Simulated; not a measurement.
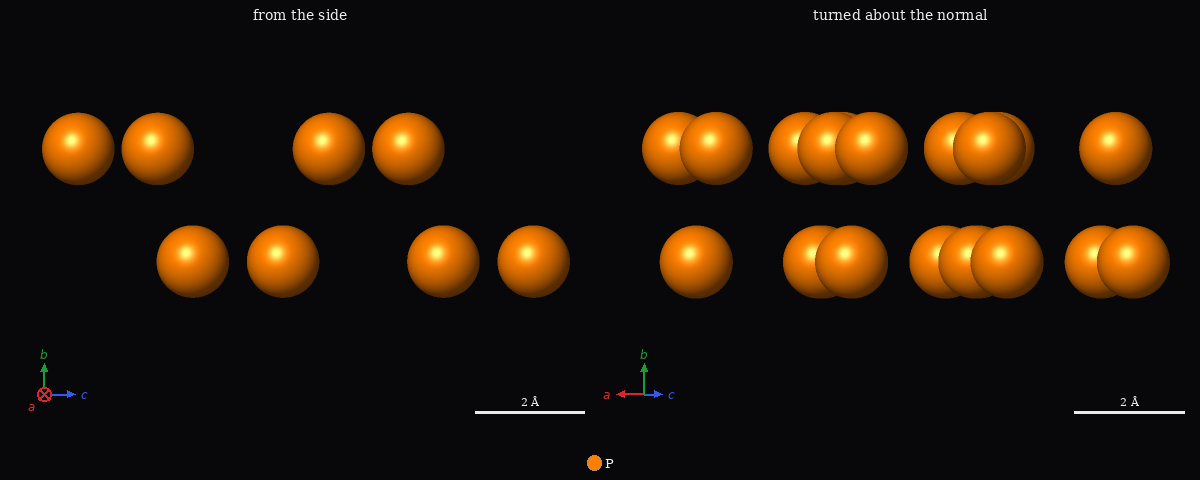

A spheres-only picture of a periodic sheet, seen from the side and turned about the normal. The surface normal points up in side views; the vacuum is left out. 2×2 cells are drawn in the plane, with atoms at the edges repeated.

The cell holds 4 P.

What is the slab's thickness, atom centre to atom centre?

About 2.1 Å from the lowest to the highest atom.

What is the stacking of atomic planes, top to bottom?

Two planes: P / P.

The structure was taken from a structure listed in the Materials Project. The cell was then strained or its atoms displaced on purpose. It was the input of a calculation with the program.

At this level of theory the run's own cell isn't at rest (force components up to 2.4 eV/Å), so its distances can differ from those at equilibrium, the more so the softer the solid.

Run time: the r2SCAN single point behind this (4 atoms in its input) took 17 s of wall time on 2 threads of Arm Neoverse V2, with a peak memory of 1.4 GiB. The host was shared, and the program was a development build.
